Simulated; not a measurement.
# Energy of CdSe along a strain of the cell

System: CdSe (2 atoms in the cell).
Method: DFT, LDA, all-electron PAW with datasets made for the crystal, scalar-relativistic, no spin polarisation.

The 6 runs differ only in the geometry, by a strain of the cell at fixed fractional positions. Against run 4, the strain is εxx = η and εyy = η. The structure derives from a Materials Project entry.

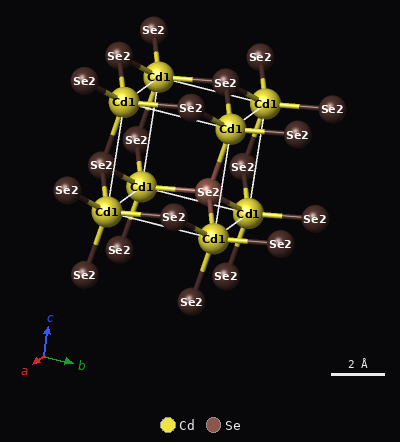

Figure 1. The structure of run 4 (ball-and-stick view of the reduced cell, seen slightly off an axis; neighbours outside the cell are drawn fainter; atoms are numbered from 1 in the order of the input).

## Input of run 4
```yaml
crystal:
  lattice:
    - [0.0, 3.1009739106, 3.0702711986]
    - [3.1009739106, 0.0, 3.0702711986]
    - [3.1009739106, 3.1009739106, 0.0]
  atoms:
    - { symbol: Cd, position: [0.0, 0.0, 0.0] }
    - { symbol: Se, position: [0.25, 0.25, 0.25] }
kpoints:
  mp_grid: { grid: [8, 8, 8] }
scf:
  occupations: { method: fermi_dirac, width: 0.03 }
hamiltonian:
  xc: lda
  pseudopotentials: { kind: all_electron, datasets: crystal }
output:
  forces: true
  stress: true
  eigenvalues: true
  efg: { contact_densities: true }
```

Command:
```bash
dft run input.yaml --threads 1 --pin off --max-ram 3072MiB --backend cpu --events-out ev --progress --plain --runs-dir out
```

Lattice vectors (Å) and fractional positions of run 4:
```
   0.000000    3.100974    3.070271
   3.100974    0.000000    3.070271
   3.100974    3.100974    0.000000
Cd  0.000000  0.000000  0.000000
Se  0.250000  0.250000  0.250000
```

Run 3 differs from it as follows:
```diff
-    - [0.0, 3.1009739106, 3.0702711986]
-    - [3.1009739106, 0.0, 3.0702711986]
-    - [3.1009739106, 3.1009739106, 0.0]
+    - [0.0, 3.0395684866, 3.0702711986]
+    - [3.0395684866, 0.0, 3.0702711986]
+    - [3.0395684866, 3.0395684866, 0.0]
```

## Results, with one run withheld

```tsv
run	strain parameter η (%)	free energy per atom, from the lowest run given (meV)	pressure (GPa)
1	−3.9604	0.00	−0.28
2	−2.9703	2.34	−1.37
3	−1.9802	?	?
4	0.0000	32.12	−4.05
5	0.9901	48.70	−4.76
6	1.9802	68.22	−5.40
```

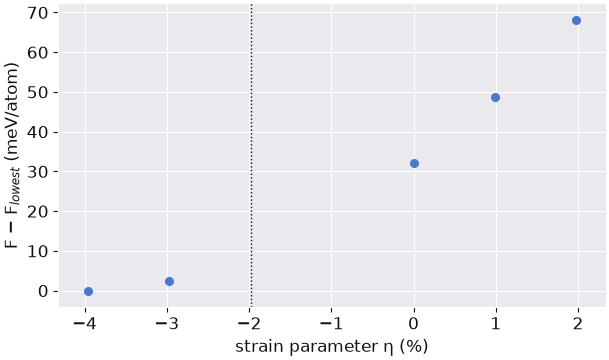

Figure 2. Free energy per atom of the runs given; the dotted line marks run 3.

What should run 3 give?

A cubic polynomial in the coordinate, fitted to the 5 runs given, misses them by at most 0.01 meV per atom. With x = η + 0.7921, it reads F = 21.089 + 12.576 x + 1.7227 x² − 0.045883 x³ (meV per atom). At run 3 it gives 8.66 meV per atom, and the run itself gives 8.72. The fit has no minimum inside this range.

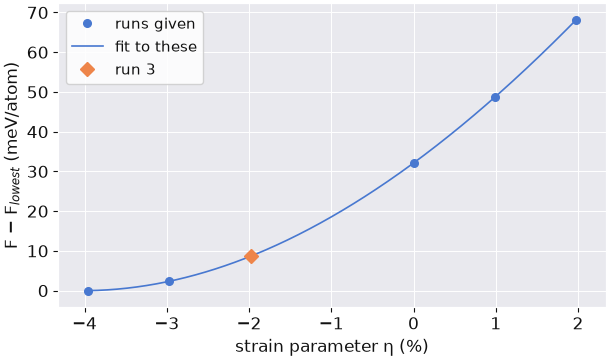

Figure 3. The fit and the withheld run.

## Output, shortened to warnings, some set-up lines, iterations and results (run 3)
```
Basis set: ecut = 240 eV, 515 PW (Γ)
Symmetry: 8 space group operations
k-points: 59 of 512 (time reversal used)
Initial density: superposition of atomic densities (neutral atoms: chi_scale 0, normalization atom)
[...]
SCF iter   1: F=—  HF=-218140.500755 eV  |F-HF|=—  |Δ(HF+E_count)|=         —  Δρ=3.04e-2  dr2=1.13e0  ethr=6.24e-3  ⟨swp⟩=3.1  Hψ=4401  notcnv=0
SCF iter   2: F=—  HF=-218140.100711 eV  |F-HF|=—  |Δ(HF+E_count)|=   4.00e-1  Δρ=1.18e-2  dr2=7.16e-2  ethr=3.91e-4  ⟨swp⟩=2.3  Hψ=3535  notcnv=0  defer=2
SCF iter   3: F=—  HF=-218140.060135 eV  |F-HF|=—  |Δ(HF+E_count)|=   4.06e-2  Δρ=4.65e-3  dr2=1.00e-2  ethr=3.91e-4  ⟨swp⟩=3.1  Hψ=2046  notcnv=0  defer=3
SCF iter   4: F=—  HF=-218140.055487 eV  |F-HF|=—  |Δ(HF+E_count)|=   4.65e-3  Δρ=2.17e-3  dr2=1.95e-3  ethr=5.56e-5  ⟨swp⟩=3.0  Hψ=2246  notcnv=0  defer=1
SCF iter   5: F=—  HF=-218140.055723 eV  |F-HF|=—  |Δ(HF+E_count)|=   2.36e-4  Δρ=5.53e-4  dr2=1.16e-4  ethr=1.08e-5  ⟨swp⟩=3.0  Hψ=1605  notcnv=0
SCF iter   6: F=—  HF=-218140.055677 eV  |F-HF|=—  |Δ(HF+E_count)|=   4.61e-5  Δρ=1.90e-4  dr2=1.28e-5  ethr=6.42e-7  ⟨swp⟩=2.8  Hψ=1774  notcnv=0  defer=1
SCF iter   7: F=—  HF=-218140.055671 eV  |F-HF|=—  |Δ(HF+E_count)|=   5.78e-6  Δρ=1.59e-5  dr2=7.36e-8  ethr=7.13e-8  ⟨swp⟩=2.9  Hψ=1368  notcnv=0
SCF iter   8: F=-218140.055671 eV  HF=-218140.055671 eV  |F-HF|=2.74e-9  |Δ(HF+E_count)|=   4.74e-8  Δρ=2.12e-6  dr2=1.73e-9  ethr=4.09e-10  ⟨swp⟩=3.3  Hψ=1803  notcnv=0
SCF 1 converged in 8 iterations: F = -218140.055670 eV  dr2 = 1.73e-9
  Residual-converged pass: ⟨swp⟩=3.0  Hψ=1500  notcnv=0  max |occ|·‖R‖ = 5.2e-6 eV (tolerance 5.3e-6 eV)  dr2=1.78e-9  dr2_onsite=3.09e-9  max |Δocc| = 9.2e-13
SCF converged after 8 iterations
Free energy (F): -218140.055670 eV
Harris-Foulkes:  -218140.055670 eV  (|F-HF|=2.74e-9)
Internal energy: -218140.055654 eV  (E = F + TS)
E sigma→0 (E₀):  -218140.055662 eV
Entropy (-TS):   -0.000015 eV (-0.008 meV/atom)
Past the cutoff: the bands carry plane waves up to 1.75 times it, of which those up to 1.5 times it add -0.000286 eV an atom, each by itself; the spheres take 0.000562 eV an atom off the energy for waves past 1.75 times it
By the cutoff:   a pressure is off by up to 0.008 GPa (1.2 times the spheres' own share and the shells' term, over an atom's volume, and 0.004 GPa: a bound that held against runs at twice the plane waves)
Past the cutoffs: a stress includes 0.0010 GPa for waves and charges beyond them, in addition to the slope of what the spheres take
In the spheres:  the bands' charges fall short by 3.6e-6 e at most (sound up to 1e-3), those of shells solved beside the bands by 1.1e-7 e (sound up to 5e-4)
Fermi energy:    7.901427 eV
--- Per-component energies (eV) ---
  E_band       = 25.812749
  E_kinetic    = 206.677505
  E_local      = -3614.338787  (includes V_loc(G=0)·N_el)
  E_nonlocal   = 303.454519
  E_hartree    = 1751.215058
  E_xc         = -123.570249
  E_vxc        = -148.965425  (∫ρ·V_xc dr)
  E_paw        = -220694.598578  (= ΣΔE_a)
  E_vpaw       = -6841.350655  (= ΣTr[D̂ρ^β])
  E_ewald      = -2586.801119
  E_smearing   = -0.000015  (= −TS)
  E_closure    = 6617.905996  (closes the sum)
  Σ components = -218140.055670   (vs F -218140.055670, Δ=0.00e0)
  The terms above E_closure are by the made datasets' own strengths, without shells solved beside the bands.
--- Forces (eV/Å), atoms counted from 1 ---
  atom   1  Cd    -0.00000000     0.00000000     0.00000000
  atom   2  Se     0.00000000     0.00000000     0.00000000
  max |Σ_I F_I| component: 2.43e-17 eV/Å
--- Stress (GPa, compression-positive) ---
       -2.286989       0.000000      -0.000000
       -0.000000      -2.286989      -0.000000
       -0.000000      -0.000000      -2.502741
  P = ⅓ Tr σ = -2.3589 GPa (-23.589 kbar)
  It holds what live shells' own plane waves past their cutoff add
--- PAW observables at the nuclei: V_zz in 10²¹ V/m², potentials from the cell's mean, atoms counted from 1 ---
  atom   1  Cd V_zz =    -0.301621   η = 0.0000   by run symmetry: allowed
            electrostatic potential = -7699.692174 V   contact ρ = 1031683.712692 e/Å³
  atom   2  Se V_zz =    +0.416289   η = 0.0000   by run symmetry: allowed
[...]
```

The program warns: the field gradients leave out spin–orbit coupling.

Time and hardware: 6 timed runs behind this (inputs of 2 atoms) took 8.6 to 12 s of wall time each (median 9.5 s), on one thread of Intel Xeon Platinum 8488C (Sapphire Rapids). The hosts were shared, and the program was a development build.
